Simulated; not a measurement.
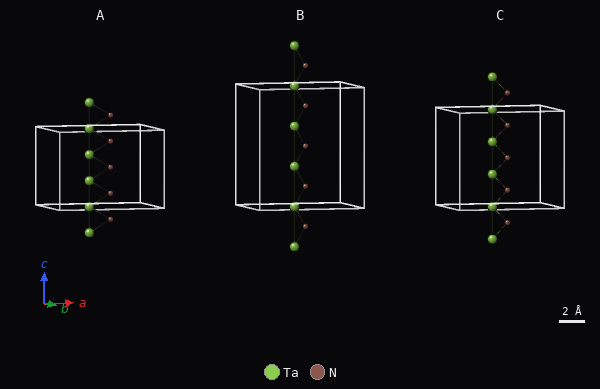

3 geometries from one relaxation of a wire of composition TaN, in shuffled order. The picture is a ball-and-stick view of the 3 repeat of the cell, with the vacuum cut short, seen from a free direction.

Case: strip chain of atoms.

All numbers below come from an electronic-structure code, DFT PBE, scalar-relativistic, plane waves, PAW. (plane-wave cutoff 420 eV; k-point mesh 1 × 1 × 30; occupations gaussian; smearing width 0.05 eV; collinear spin; cell relaxed at fixed a, b, alpha, beta, gamma; force threshold 0.01 eV/Å; at most 45 steps)

**Order the frames from highest to lowest energy.**

A, C, B. They are steps 0, 5, 23, at +4.116 eV per cell of the calculation, +0.911 eV per cell of the calculation relative to the last. The largest moves relative to the layer's centre, 0.43 Å, are those of Ta and N atoms. By element the largest moves are Ta 0.43 Å, N 0.43 Å. Along the periodic axis the drawn cell goes c 6.321 → 9.763 Å (+54.5 %). Among the contacts that change: Ta–Ta 2.107 → 3.254 Å, N–Ta 2.076 → 1.874 Å. Bond angles that change, for instance: N–Ta–N 61.0° → 120.5°, Ta–N–Ta 61.0° → 120.5°, Ta–Ta–N 120.5° → 150.3°. The energy falls by 4.116 eV per cell of the calculation in 19 accepted moves (23 points after the start). Largest force component: 2.2 eV/Å at the start, 0.0026 eV/Å at the end. The line search rejected the trial step at point 15 of the run, counted from 0. At 3 points the geometry stayed and the basis and grid were re-selected for the new cell (energy shift of 0.317 eV per cell of the calculation at most each time). The program noted that the starting moments weren't kept.

Limits of the set-up: the k-point mesh may be coarse for a cell with partly filled bands.

Cost: a run of the PBE cell relaxation behind this (2 atoms in its input) took 4.3 min of wall time on 2 threads of Arm Neoverse V2. Command: `dft run input.yaml --threads 2 --pin off --max-ram 5120MiB --backend cpu --events-out ev --progress --plain --runs-dir out`. The host was shared with other jobs. The program was a development build.
